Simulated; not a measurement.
# ZnSe: a failed or faulty run and its cure

System: ZnSe (2 atoms in the cell).
Method of run 1: DFT PBE, scalar-relativistic, plane waves, PAW.

The structure derives from a Materials Project entry. Text and figures count atoms from 1; the logs count them from 0 in places.

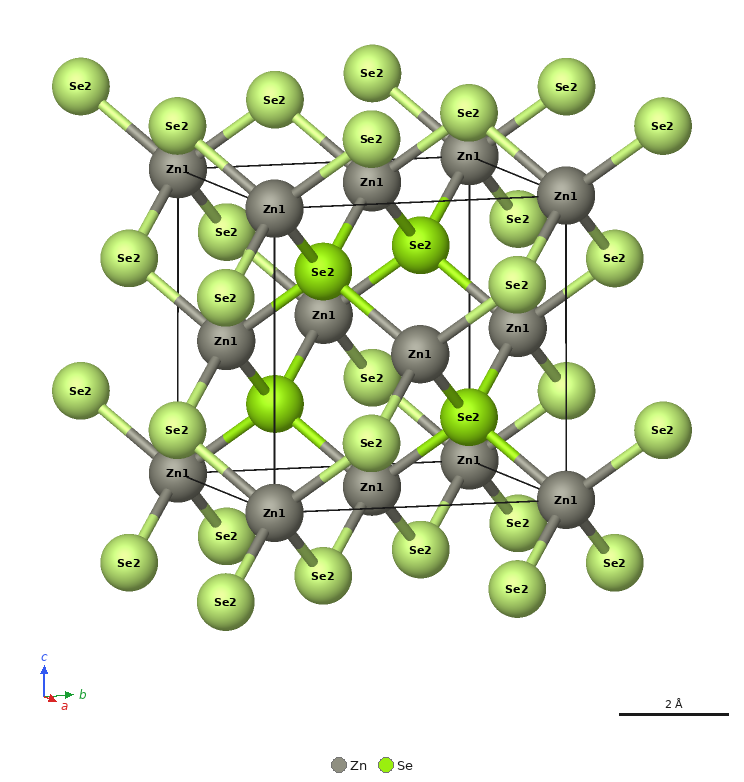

**Figure 1.** The input geometry (ball-and-stick view of the cell 4 times as large as that of the calculation, set on its symmetry axes, seen slightly off an axis; neighbours outside the cell are drawn fainter; atoms are numbered from 1 in the order of the input). Near neighbours in the crystal (not all of them lie inside the picture): Zn has 4 Se at 2.45 Å; Se has 4 Zn at 2.45 Å.

## Input, run 1
```yaml
crystal:
  lattice:
    - [0.0, 2.8324425407, 2.8324425407]
    - [2.8324425407, 0.0, 2.8324425407]
    - [2.8324425407, 2.8324425407, 0.0]
  atoms:
    - { symbol: Zn, position: [0.0, 0.0, 0.0] }
    - { symbol: Se, position: [0.75, 0.75, 0.75] }
basis:
  ecutwfc: 310
kpoints:
  mp_grid: { grid: [4, 4, 4], shift: [1.5, 0, 0] }
hamiltonian:
  xc: pbe
scf:
  occupations: { method: gaussian, width: 0.1 }
  lower_state_search: "off"
  n_extra_bands: 8
  max_iter: 84
output:
  forces: true
  stress: true
  eigenvalues: true
```

Launched with:
```bash
dft run input.yaml --threads 1 --pin off --max-ram 1331MiB --backend cpu --events-out ev --progress --plain --runs-dir out
```

Hardware: 1 CPU thread, shared host.

## Output (run 1)
```
Error: invalid value for `kpoints.mp_grid.shift`: each number counts steps of the mesh from Γ, half a step is 0.5 and a whole step moves no point: type 0.5 for a flag of 1, and leave whole steps out of any other number: each must be finite and in (-1, 1); got [1.5, 0, 0]
```

Diagnose this run and give a change of the input that cures it.

The program refused the input: “invalid value for `kpoints.mp_grid.shift`: each number counts steps of the mesh from Γ, half a step is 0.5 and a whole step moves no point: type 0.5 for a flag of 1, and leave whole steps out of any other number: each must be finite and in (-1, 1); got [1.5, 0, 0]”

A run of the same system that converges differs from this input as follows (lines with − go, lines with + come):
```diff
-  mp_grid: { grid: [4, 4, 4], shift: [1.5, 0, 0] }
+  mp_grid: { grid: [4, 4, 4] }
```

## Output, shortened to warnings, some set-up lines, iterations and results (run 2)
```
Warning: basis.ecutwfc = 310 eV is below the records' recommended 420 eV, and the density's cutoff is lower with it unless basis.ecutrho_ratio is high enough to keep the records' density cutoff: compare with a run at a higher cutoff
Basis set: ecut = 310 eV, 537 PW (Γ), exchange–correlation on 48×48×48 points (8 copies of the dense FFT grid, shifted against one another)
Symmetry: 24 space group operations
k-points: 8 of 64 (time reversal used)
Initial density: superposition of atomic densities (neutral atoms: chi_scale 0, normalization atom), corrected by the library's trained network
[...]
SCF iter   1: F=—  HF=-8789.372879 eV  |F-HF|=—  |Δ(HF+E_count)|=         —  Δρ=9.91e-4  dr2=4.43e-4  ethr=1.77e-3  ⟨swp⟩=5.2  Hψ=810  notcnv=0  defer=2
SCF iter   2: F=—  HF=-8789.370603 eV  |F-HF|=—  |Δ(HF+E_count)|=   2.28e-3  Δρ=3.00e-3  dr2=2.30e-3  ethr=1.58e-6  ⟨swp⟩=2.0  Hψ=352  notcnv=0  defer=6
SCF iter   3: F=—  HF=-8789.370375 eV  |F-HF|=—  |Δ(HF+E_count)|=   2.28e-4  Δρ=3.74e-4  dr2=9.40e-5  ethr=1.58e-6  ⟨swp⟩=2.4  Hψ=232  notcnv=0  defer=6
SCF iter   4: F=—  HF=-8789.370264 eV  |F-HF|=—  |Δ(HF+E_count)|=   1.12e-4  Δρ=2.27e-4  dr2=1.15e-5  ethr=3.36e-7  ⟨swp⟩=2.0  Hψ=218  notcnv=0  defer=6
SCF iter   5: F=—  HF=-8789.370289 eV  |F-HF|=—  |Δ(HF+E_count)|=   2.50e-5  Δρ=3.74e-5  dr2=3.16e-7  ethr=4.09e-8  ⟨swp⟩=2.0  Hψ=197  notcnv=0  defer=6
SCF iter   6: F=-8789.370289 eV  HF=-8789.370289 eV  |F-HF|=6.15e-10  |Δ(HF+E_count)|=   4.45e-8  Δρ=3.36e-6  dr2=3.43e-9  ethr=3.57e-10  ⟨swp⟩=7.4  Hψ=785  notcnv=0
SCF 1 converged in 6 iterations: F = -8789.370289 eV  dr2 = 3.43e-9
SCF converged after 6 iterations
Free energy (F): -8789.370289 eV
Harris-Foulkes:  -8789.370289 eV  (|F-HF|=6.15e-10)
Internal energy: -8789.370289 eV  (E = F + TS)
E sigma→0 (E₀):  -8789.370289 eV
Fermi energy:    7.471338 eV
--- Per-component energies (eV) ---
  E_band       = -381.759848
  E_kinetic    = 250.351880
  E_local      = -4392.009653  (includes V_loc(G=0)·N_el)
  E_nonlocal   = 22.048211
  E_hartree    = 2036.585988
  E_xc         = -241.482184
  E_vxc        = -150.267296  (∫ρ·V_xc dr)
  E_paw        = -3742.621804  (= ΣΔE_a)
  E_vpaw       = -185.062362  (= ΣTr[D̂ρ^β])
  E_aug_tail   = 0.004143  (compensation charges beyond the density's cutoff)
  E_ewald      = -2722.246868
  E_smearing   = -0.000000  (= −TS)
  E_closure    = -0.000000  (closes the sum)
  Σ components = -8789.370289   (vs F -8789.370289, Δ=0.00e0)
--- Forces (eV/Å), atoms counted from 1 ---
  atom   1  Zn    -0.00000000     0.00000000     0.00000000
  atom   2  Se     0.00000000    -0.00000000     0.00000000
  max |Σ_I F_I| component: 2.13e-16 eV/Å
--- Stress (GPa, compression-positive) ---
        2.682806      -0.000000      -0.000000
        0.000000       2.682806       0.000000
        0.000000       0.000000       2.682806
  P = ⅓ Tr σ = 2.6828 GPa (26.828 kbar)
```

## The two runs side by side

```csv
quantity,run 1,run 2
outcome,refused,converged
free energy per atom (eV),–,−4394.6851
gap on the mesh (eV),–,1.29
pressure (GPa),–,2.68
volume per atom (Å³),–,22.72
largest force (eV/Å),–,0.000
SCF iterations,–,6
irreducible k-points,–,8
plane waves at Γ,–,537
```

Notes on run 2: Warnings of the run: the cutoff is below the recommended one.
